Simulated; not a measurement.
System: FeSe$_{2}$.

The calculation's input:

```
crystal:
  lattice:
    - [5.7702507845, 0.0, 0.0]
    - [0.0, 5.7702507845, 0.0]
    - [0.0, 0.0, 5.7702507845]
  atoms:
    - { symbol: Fe, position: [0.5, 0.5, 0.0] }
    - { symbol: Fe, position: [0.5, 0.0, 0.5] }
    - { symbol: Fe, position: [0.0, 0.5, 0.5] }
    - { symbol: Fe, position: [0.0, 0.0, 0.0] }
    - { symbol: Se, position: [0.1224191054, 0.8775808946, 0.3775808946] }
    - { symbol: Se, position: [0.8775808946, 0.3775808946, 0.1224191054] }
    - { symbol: Se, position: [0.3775808946, 0.1224191054, 0.8775808946] }
    - { symbol: Se, position: [0.6224191054, 0.6224191054, 0.6224191054] }
    - { symbol: Se, position: [0.8775808946, 0.1224191054, 0.6224191054] }
    - { symbol: Se, position: [0.1224191054, 0.6224191054, 0.8775808946] }
    - { symbol: Se, position: [0.6224191054, 0.8775808946, 0.1224191054] }
    - { symbol: Se, position: [0.3775808946, 0.3775808946, 0.3775808946] }
kpoints:
  mp_grid: { grid: [4, 4, 4] }
  band_path:
    path:
      - [0.0, 0.0, 0.0]
      - [0.0, 0.5, 0.0]
      - [0.5, 0.5, 0.0]
      - [0.5, 0.5, 0.5]
      - [0.5, 0.0, 0.0]
      - [0.0, 0.0, 0.427083]
    npoints: 1
hamiltonian:
  xc: r2scan
scf:
  occupations: { method: fixed }
  n_extra_bands: 7
output:
  forces: true
  stress: true
  eigenvalues: true
  write_density: true
  write_potential: true
  elf: true
  volumetric_format: npy
```

Below, planes, directions and counts refer to the conventional cell (a = 5.77 Å, b = 5.77 Å, c = 5.77 Å, α = 90.00°, β = 90.00°, γ = 90.00°).

Space group Pa-3; a cell that goes back to a database of computed crystals (as listed there, or changed since), not necessarily the ambient phase; started from the database structure prototype, which need not be the ambient phase; computed without spin polarisation.

Level of theory: DFT, r2SCAN, plane waves, PAW.

What can the converged valence pseudo-density and electron localisation function tell about the bonding?

Fe–Se (2.40 Å): ρ at the midpoint is about 0.52 e/Å³; the ELF is about 0.60 at the midpoint.

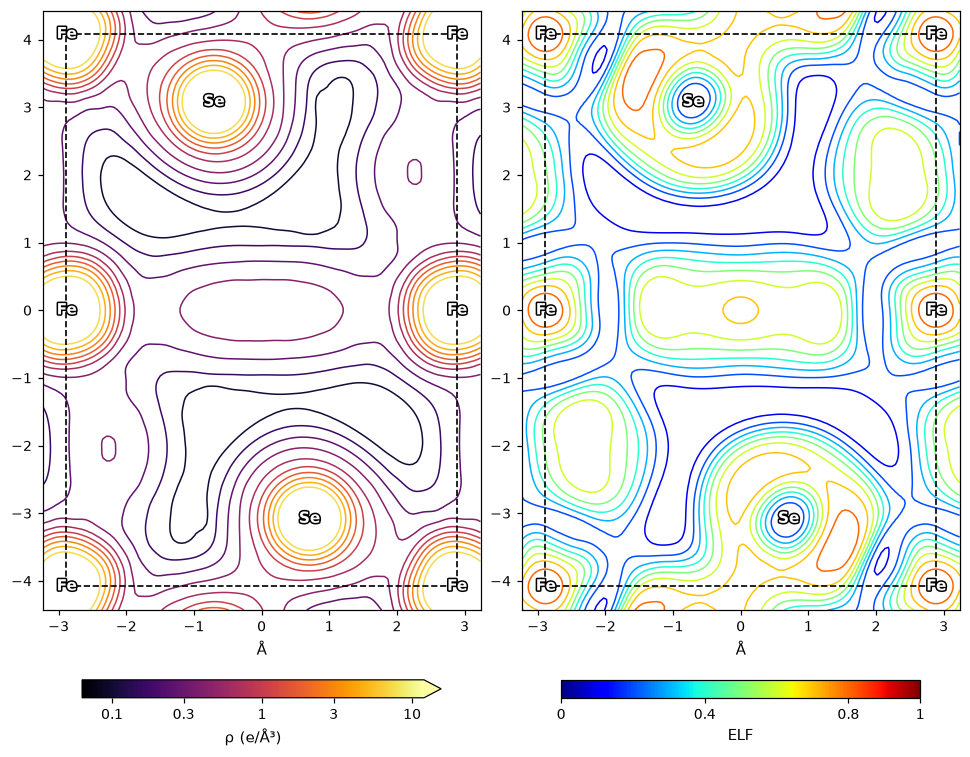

Computed valence pseudo-density and electron localisation function on the (011) plane of the conventional cell, in this order. 

Core electrons are frozen (PAW), and the valence fields are smoothed inside the atomic spheres.

The r2SCAN single point behind this (12 atoms in its input) took 31 s of wall time on one NVIDIA H100 GPU, with 2 threads of AMD EPYC 7R13 (Zen 3). The host was shared with other jobs. The program was a development build.
